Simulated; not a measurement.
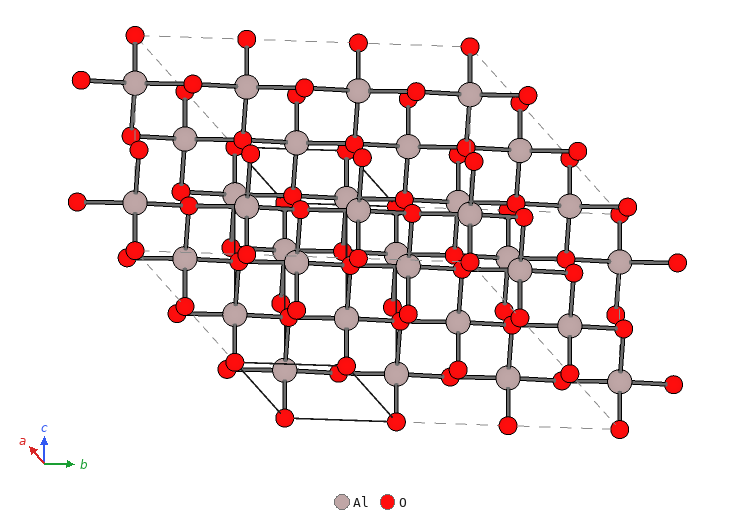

View from a general direction, drawn as a ball-and-stick model. The solid frame is a single conventional unit cell within a 3×3×1 block. A few atoms beyond the faces are included.

Describe this structure.

Composition: Al$_{2}$O$_{3}$. It takes space group P-3m1 (No. 164) on a primitive hexagonal lattice. Atoms per cell: 5 (2 Al, 3 O). The coordination shell of Al holds four O in a distorted tetrahedral arrangement. O takes two kinds of site: 2d with three Al in a trigonal pyramidal arrangement; 1a with two Al in a linear arrangement. The contacts within bonding distance build Al2O3 layers parallel to (001).

The starting point was a structure listed in the Materials Project. The cell was then strained or its atoms displaced on purpose. It went into a calculation with the program.

At this level of theory the cell isn't at rest (stretched, at -6 GPa and forces up to 2.6 eV/Å), so its distances can differ from those at equilibrium, the more so the softer the solid.

The PBEsol single point behind this (5 atoms in its input) took 11 s of wall time on one thread of Intel Xeon at 2.5 GHz (Skylake/Cascade Lake), with a peak memory of 0.37 GiB. The host was shared, so the time is rough. The program was a development build.
